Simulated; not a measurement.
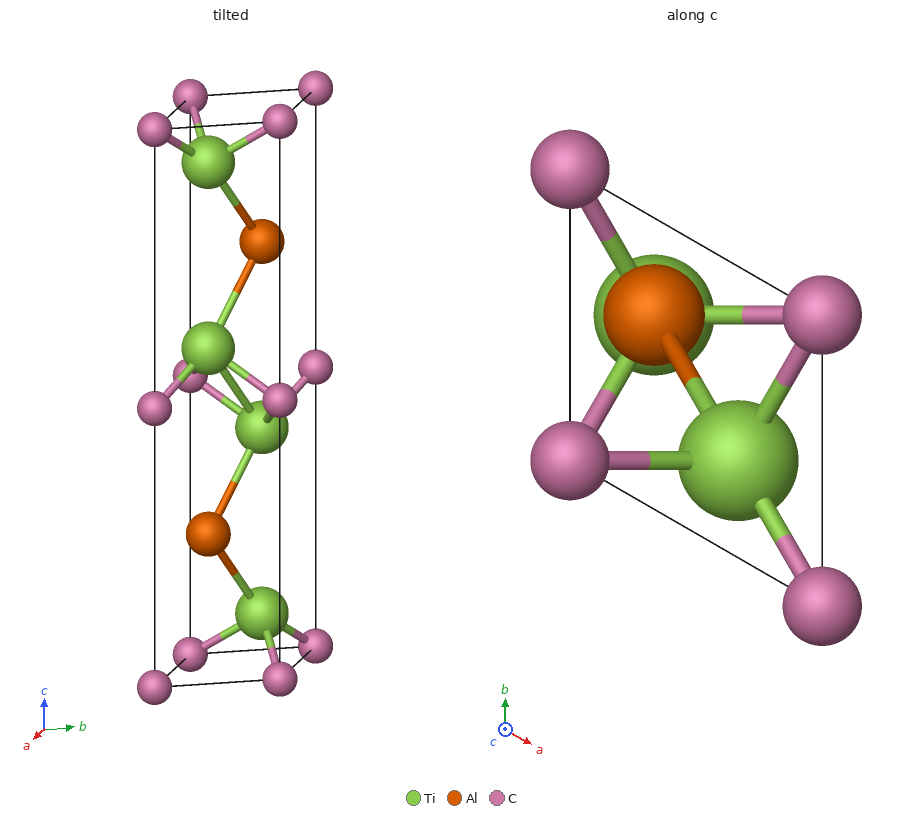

Ball-and-stick representation of a periodic structure, projected slightly off an axis and along the c axis. The parallelepiped is the conventional unit cell.

Ti2AlC, space group P6_3/mmc (No. 194), a = 3.066 Å, b = 3.066 Å, c = 13.744 Å, α = 90.00°, β = 90.00°, γ = 120.00°. The model was built from a structure listed in the Materials Project. Earlier steps of the study may have refined or changed the cell and positions. An electronic-structure calculation with the program was run on it.

This one geometry was computed with an electronic-structure code (DFT, plane waves, PAW) at three levels of theory: PBE, r2SCAN and PBEsol.

> Which level gives the highest pressure at this volume, and what does that say about its equilibrium volume?

Highest: PBE (0.0 GPa), which points to the largest equilibrium volume. Lowest, with the smallest volume: PBEsol (-4.3 GPa). Levels within 0.5 GPa of each other can't be told apart.

> How does the band gap change with the level of theory?

All levels give a metal.

> Collect the results in a table.

| level | cutoff (eV) | k-mesh of the run's cell | gap (eV) | pressure (GPa) |
| --- | --- | --- | --- | --- |
| PBE | 420 | 12×12×4 | metal | 0.0 |
| r2SCAN | 500 | 12×12×4 | metal | -1.4 |
| PBEsol | 420 | 12×12×4 | metal | -4.3 |

Gaps are taken on the k-mesh, the band path or extra points of each run.

Wall-clock times with 8 atoms in the input: PBEsol single point, 66 s; PBE single point, 67 s; r2SCAN single point, 96 s. They ran on 2 threads of Arm Neoverse V1. Launch command: `dft run input.yaml --threads 2 --pin off --max-ram 5120MiB --backend cpu --events-out ev --progress --plain --runs-dir out`. The times give a sense of scale, and aren't a controlled comparison. The hosts were shared, and the program was a development build.
